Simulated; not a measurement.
A periodic structure is given below.

```
Ni H
1.0
     2.44882    0.00000    0.00000
     0.00000    3.46315    0.00000
     0.00000    0.00000   25.12204
Ni H
6 1
Direct
  0.50000 0.50000 0.37651
  0.00000 0.00000 0.42524
  0.50000 0.50000 0.47398
  0.00000 0.00000 0.52203
  0.50000 0.50000 0.57268
  0.00000 0.00000 0.61696
  0.00000 0.50000 0.62349
```

### What would a drawing of this structure show?

Formula: Ni6H. It has 7 atoms to the cell (6 Ni, 1 H). About every H there are four Ni at 1.74 to 1.77 Å. Coordination numbers (contacts within bonding distance): Ni 7 to 13 (mean 10.7). The bonds build Ni6H layers parallel to (001).

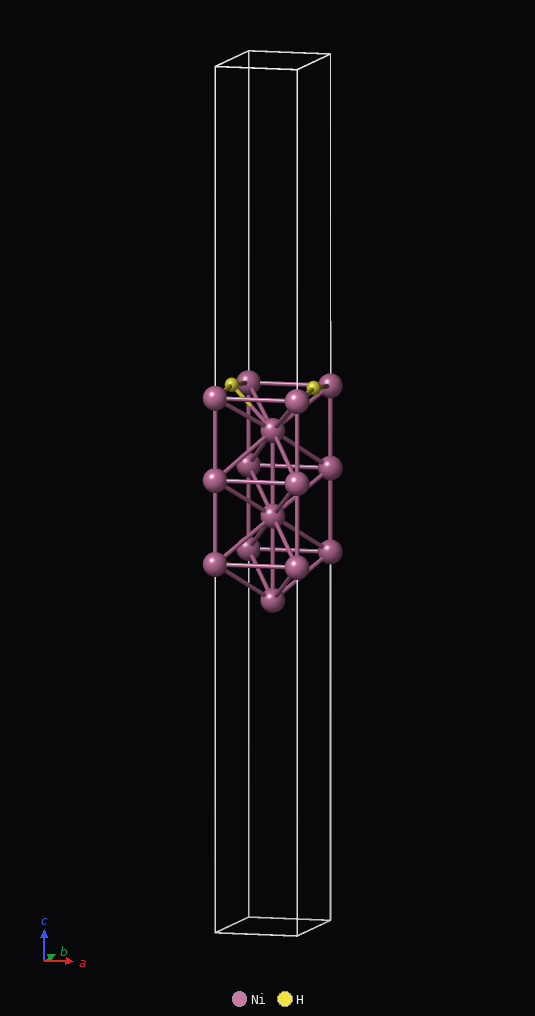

The figure gives a ball-and-stick picture of the atoms, viewed slightly off an axis. The wireframe shows the simulation cell.

It goes back to a structure as deposited in the Crystallography Open Database, from which, or from its relaxed cell, a slab was cut and an adsorbate added. The atoms were relaxed in a fixed cell with DFT PBEsol, scalar-relativistic, plane waves, PAW, but for three held in place.

Some atoms were held in place while the others relaxed, and force components of up to 0.7 eV/Å remain on the held ones.

The PBEsol relaxation behind this (7 atoms in its input) took 7.4 min (wall time) on 2 threads of Arm Neoverse V1, with a peak memory of 1 GiB. Launch command: `dft run input.yaml --threads 2 --pin off --max-ram 5120MiB --backend cpu --events-out ev --progress --plain --runs-dir out`. The host was shared, and the program was a development build.
